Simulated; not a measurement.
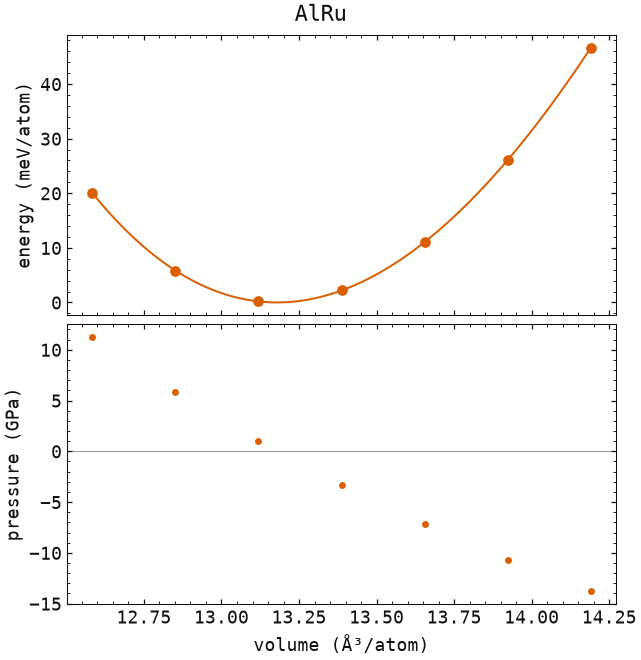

Method: plane-wave DFT, no spin polarisation; energies at scaled volumes of the given cell, shape and fractions fixed, counted from the fit's minimum, third-order Birch-Murnaghan fit. Level: PBEsol.

k mesh 9×9×9; occupations Fermi–Dirac; smearing width 0.05 eV; potentials built-in PAW; wave cutoff 420 eV; density cutoff 1680 eV.

Cell as given: a = 2.992 Å, b = 2.992 Å, c = 2.992 Å, α = 90.00°, β = 90.00°, γ = 90.00°; 2 atoms.

Figure. Energy and pressure against volume for AlRu, space group Pm-3m (No. 221).

A third-order Birch–Murnaghan fit gives V0 = 13.18 Å³/atom, B0 = 220 GPa and B′ = 4.4. The energy is 20.05 meV/atom at volume 12.58 Å³/atom and 46.60 meV/atom at 14.19 Å³/atom; the lowest computed point is at volume 13.12 Å³/atom (0.18 meV/atom). The pressure falls from 11.25 GPa at volume 12.58 Å³/atom to −13.81 GPa at 14.19 Å³/atom, and changes sign near 13.18 Å³/atom.

Run time: the PBEsol equation of state behind this (2 atoms in its input) took 7 s of wall time on 2 threads of Intel Xeon at 2.7 GHz. The host was shared, so the time is rough. The program was a development build.
